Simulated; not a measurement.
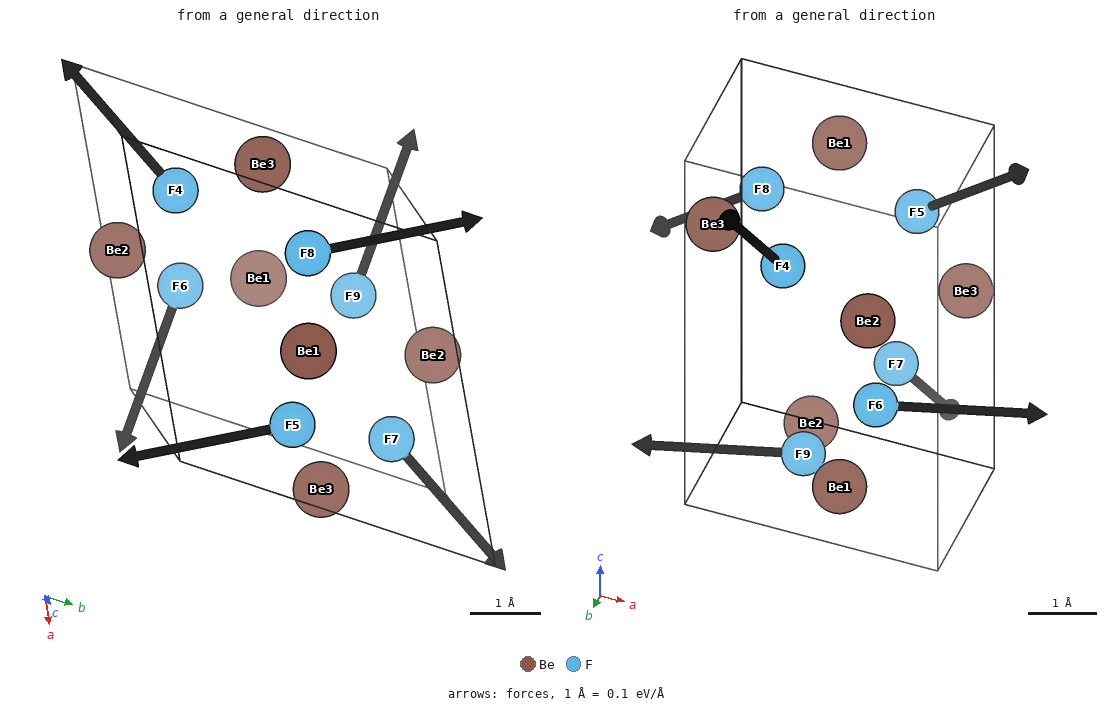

Drawn in the spheres-only manner and seen from two general directions. One simulation cell is outlined, and atoms on its boundary appear in each equivalent place. The arrows are the computed forces on the atoms.

System: BeF2. Setup: DFT, PAW plane waves, PBE; a 420 eV plane-wave basis, a 6×6×5 grid in reciprocal space, Fermi-Dirac smearing of 0.1 eV, no spin polarisation.

Is this an equilibrium geometry?

Answer. No. The atoms still feel forces of up to about 0.23 eV/Å, far above a usual threshold of 0.01 to 0.03 eV/Å.

The geometry is that of a structure as deposited in the Crystallography Open Database, scaled to 97.3 % of the listed volume, without relaxation. It was run through an electronic-structure code as a DFT input.

Time and hardware: the run behind this (9 atoms in its input) needed 72 s (wall time) on one thread (processor not recorded). The program was a development build.
